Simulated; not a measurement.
## A point defect in ZrO2: an electron-density study

Supercell: a = 7.62 Å, b = 7.62 Å, c = 11.72 Å, α = 72.96°, β = 72.96°, γ = 79.45°.

Computed with DFT PBE, scalar-relativistic, plane waves, PAW.

Core electrons are frozen (PAW), so the maps are meaningful between the atoms, not at the nuclei.

### 1. The defect

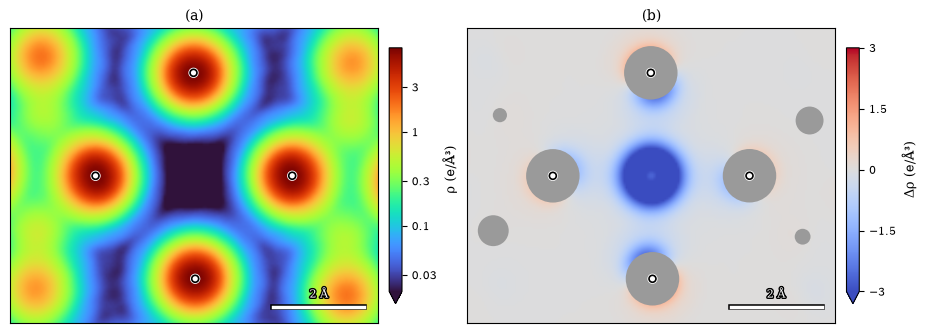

A point defect in ZrO2, in a 48-site supercell (relaxed): (a) valence pseudo-density and (b) its difference from the perfect crystal, on a plane through the defect site (centre) and two of its neighbours; periodic copies of the defect may show near the edges. Circles mark nuclei; grey discs cover the cores in (b).

Host space group P4_2/mnm; k mesh 2×2×1, Gaussian smearing of 0.05 eV; spin-polarised. The host cell comes from a database of computed structures, not from a measurement. Periodic copies of the defect are only 7.6 Å apart, so its states may overlap. The defect started at one place with small seeded moments; other sites and spin states weren't tried.

**Which defect is it: interstitial H, a zirconium vacancy or an oxygen vacancy?**

A zirconium vacancy: the site holds no atom, and the density that its bonds or shells gave is missing. Counted by group (filled d shells left out), the cell holds 4 valence electrons fewer than the perfect one.

### 2. Spin

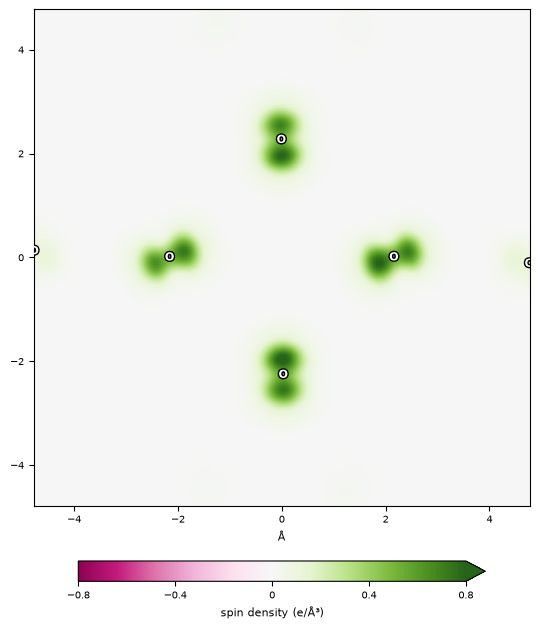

A zirconium vacancy in ZrO2 (48-site supercell, relaxed). Spin density (up less down): a map on a plane through the defect site (centre) and two of its neighbours; periodic copies of the defect may show near the edges.

**What does the spin density show?**

The supercell carries 3.5 μB, not a whole number, so levels are partly filled under the smearing.
The unpaired spin is localised: about 60 % of it stands above the even share that like atoms far from the site hold, and about 65 % lies on the six atoms within 2.4 Å of the site, out of 47. The largest shares are on two O atoms 2.2 Å from the site (20 % together) and four O atoms 2.3 Å from the site (45 % together).
Shares are sums over atomic cells sized by the Bader volumes.
The cell has no gap at its Fermi level, so the moment rests on partly filled levels; PBE's spreading of carriers and the small cell can cause this, and an isolated defect may keep a whole moment.
Semilocal functionals spread out holes in oxides and halides, where they can trap themselves on one or two anions.

### 3. Changing the charge

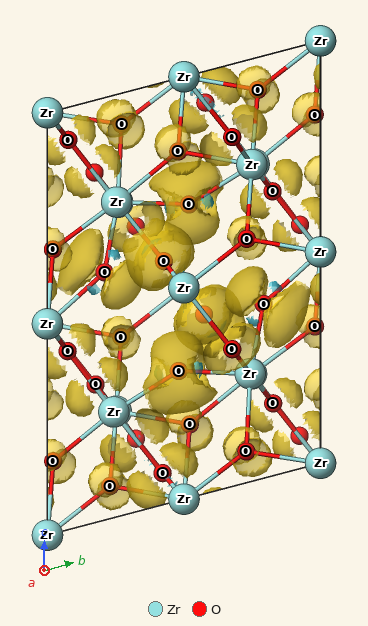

A zirconium vacancy in ZrO2 (48-site supercell, charge −2 at the neutral defect's positions). Change of density from the neutral defect, for each electron added, positive where density is gained: yellow surfaces at +0.004 and cyan ones at −0.004 1/Å³, in the supercell (defect at the centre) seen along the a axis (the regions close to the nuclei are left out). Cores are masked to 1.0 Å (Zr) and 0.6 Å (O).

Host space group P4_2/mnm; k mesh 2×2×1, Gaussian smearing of 0.05 eV; spin-polarised; the charge is compensated by a uniform background, with no correction for the cell's size. The host cell comes from a database of computed structures, not from a measurement. Periodic copies of the defect are only 7.6 Å apart, so its states may overlap. The defect started at one place with small seeded moments; other sites and spin states weren't tried.

**Where does the charge come from or go?**

The map is the change of the whole density, so it holds the host's screening as well as the carrier: about 10 % of it stands above the even share that like atoms far from the site hold, and about 25 % lies on the six atoms within 2.4 Å of the site, out of 47.
- Shares are sums over atomic cells sized by the Bader volumes.
- The moment goes from 3.5 to 1.8 μB; a value that isn't whole means levels partly filled under the smearing.
- The neutral cell has no gap at its Fermi level: its highest electrons sit in a partly filled band, so moments needn't be whole; PBE's narrow gaps, its spreading of carriers and the small cell can add to this.

Run times: 3.2 min (neutral defect), 7.5 s (perfect supercell) and 2.8 min (charged defect), on 4 threads of Arm Neoverse V1, with other jobs on the host.
